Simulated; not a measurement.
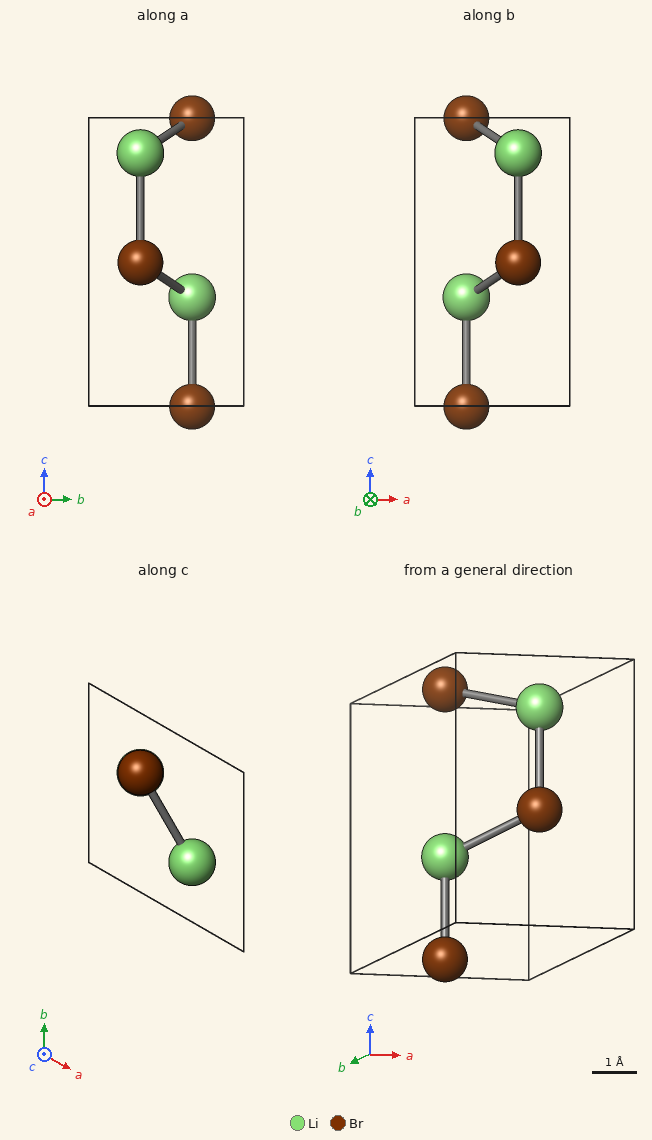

An orthographic ball-and-stick view of the structure, along the a axis, along the b axis, along the c axis and from a general direction. The edges of the conventional unit cell are marked.

Cell parameters: a = 4.157 Å, b = 4.157 Å, c = 6.689 Å, α = 90.00°, β = 90.00°, γ = 120.00°.

Bonding distances used: Br–Li up to 3.19 Å (cut-off distances).

Question: Which compound is drawn?

Answer: LiBr. The cell holds 2 Li, 2 Br, counting shared atoms by their share.

Question: Which of the 230 space groups is it?

Answer: P6_3mc (No. 186), with Li on 2b and Br on 2b.

Question: In how many dimensions do the bonds extend?

Answer: The bonds build a three-dimensional framework.

The structure comes from a structure listed in the Materials Project. Earlier steps of the study may have refined or changed the cell and positions. It was run through an electronic-structure code as a DFT input.

The run behind this (4 atoms in its input) needed 2 min of wall time on 2 threads of Arm Neoverse N1, with a peak memory of 1.2 GiB. The host was shared with other jobs. The program was a development build.
